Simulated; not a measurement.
SiW3

Input

```
crystal:
  lattice:
    - [-2.5891531055, 2.5891531055, 2.5891531055]
    - [2.5891531055, -2.5891531055, 2.5891531055]
    - [2.5891531055, 2.5891531055, -2.5891531055]
  atoms:
    - { symbol: Si, position: [0.0, 0.0, 0.0] }
    - { symbol: W, position: [0.5, 0.5, 0.0] }
    - { symbol: W, position: [0.5, 0.0, 0.5] }
    - { symbol: W, position: [0.0, 0.5, 0.5] }
basis:
  ecutwfc: 500
kpoints:
  mp_grid: { grid: [10, 10, 10] }
hamiltonian:
  xc: r2scan
scf:
  occupations: { method: gaussian, width: 0.15 }
output:
  forces: true
  stress: true
  eigenvalues: true
  write_density: true
  write_potential: true
  elf: true
  volumetric_format: npy
```

Command:

```sh
dft run input.yaml --threads 2 --pin off --max-ram 5120MiB --backend cpu --events-out ev --progress --plain --runs-dir out
```

Below, planes, directions and counts refer to the conventional cell (a = 5.18 Å, b = 5.18 Å, c = 5.18 Å, α = 90.00°, β = 90.00°, γ = 90.00°).

Space group Im-3m; a cell that goes back to a database of computed crystals (as listed there, or changed since), not necessarily the ambient phase.

Theory: DFT r2SCAN, scalar-relativistic, plane waves, PAW.

> What will maps of the valence pseudo-density and electron localisation function show?

Si–W (2.59 Å): ρ at the midpoint is about 0.42 e/Å³; the ELF peaks at about 0.75 in the valence shell of Si, 0.9 Å from its nucleus, and is about 0.45 at the midpoint.
W–W (2.59 Å): ρ is about 0.56 e/Å³ halfway; the ELF is about 0.40 at the midpoint.

> Does the calculation give a band gap?

It is gapless in this calculation (a metal or semimetal).

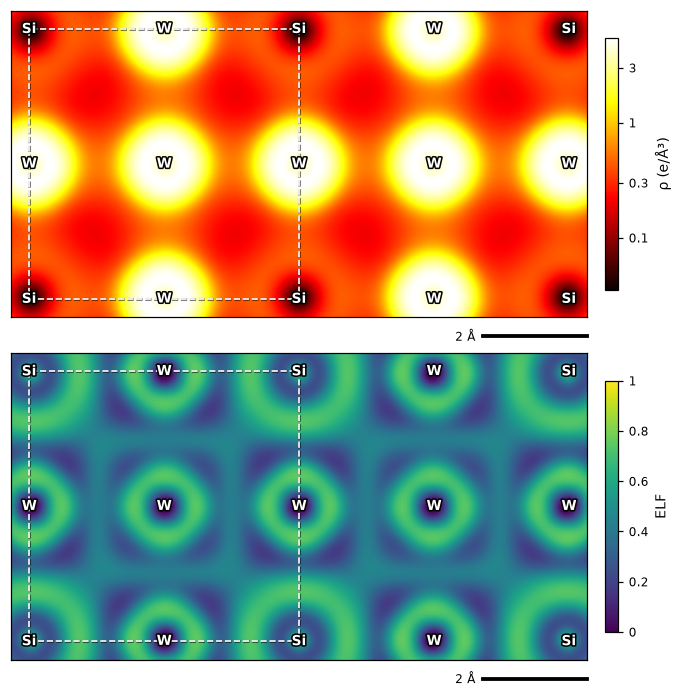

Computed valence pseudo-density and electron localisation function on the (100) plane of the conventional cell, in this order. 

The r2SCAN single point behind this (4 atoms in its input) took 3.5 s (wall time) on 2 threads of Intel Xeon 6975P-C (Granite Rapids), with a peak memory of 0.66 GiB. The host was shared, so the time is rough. The program was a development build.
